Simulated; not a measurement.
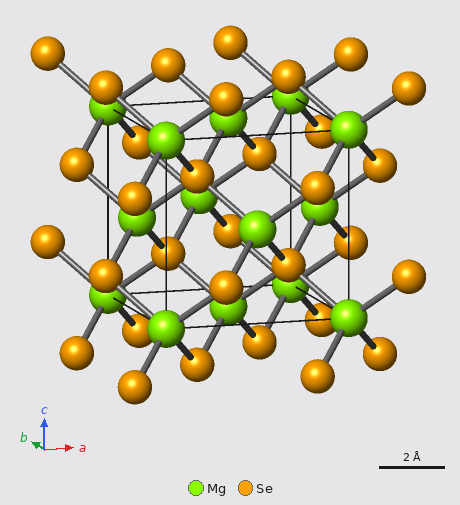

The starting point is a symmetric starting cell of MgSe. The picture is a ball-and-stick view of the conventional cell (4 times the calculation's cell), seen slightly off an axis. Lengths and directions refer to the drawn axes.

Theory: DFT PBEsol, scalar-relativistic, plane waves, PAW. Set-up: plane-wave cutoff 420 eV; k-point mesh 8 × 8 × 8; occupations gaussian; smearing width 0.02 eV; no spin polarisation.

The variant: The cell is strained by −6.4 % along c and +2.6 % across it (volume −1.6 %), the atoms keeping their fractional coordinates. No relaxation follows. The starting cell wasn't computed here and needn't be at equilibrium, so the pressure needn't be due to the change alone.

Input file:
```yaml
crystal:
  lattice:
    - [0.0, 2.7778178185, 3.045021311]
    - [3.045021311, 0.0, 3.045021311]
    - [3.045021311, 2.7778178185, 0.0]
  atoms:
    - { symbol: Mg, position: [0.0, 0.0, 0.0] }
    - { symbol: Se, position: [0.25, 0.25, 0.25] }
basis:
  ecutwfc: 420
kpoints:
  mp_grid: { grid: [8, 8, 8] }
hamiltonian:
  xc: pbesol
scf:
  occupations: { method: gaussian, width: 0.02 }
output:
  forces: true
  stress: true
  eigenvalues: true
```

Run as
```bash
dft run input.yaml --threads 1 --pin off --max-ram 1331MiB --backend cpu --events-out ev --progress --plain --runs-dir out
```

Q: Predict the response.

A: The pressure is 0.5 GPa (not all of it need come from the change, since the unchanged cell can be under pressure at this level too). The principal stresses (compression positive) are 1.2 GPa along c and 0.2 GPa across it. All forces vanish by symmetry. Near-neighbour distances before and after: Mg–Se 2.571 → 2.562 Å. The space group (tolerance 0.01 Å) goes from F-43m (No. 216) to I-4m2 (No. 119).

The changed structure in the same view:

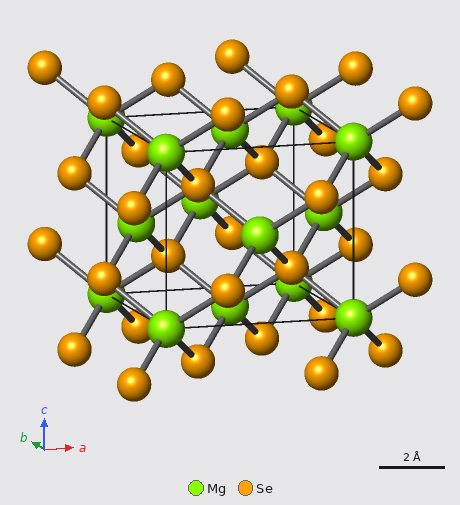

The PBEsol single point behind this (2 atoms in its input) needed 6.6 s of wall time on one thread (processor not recorded). The program was a development build.
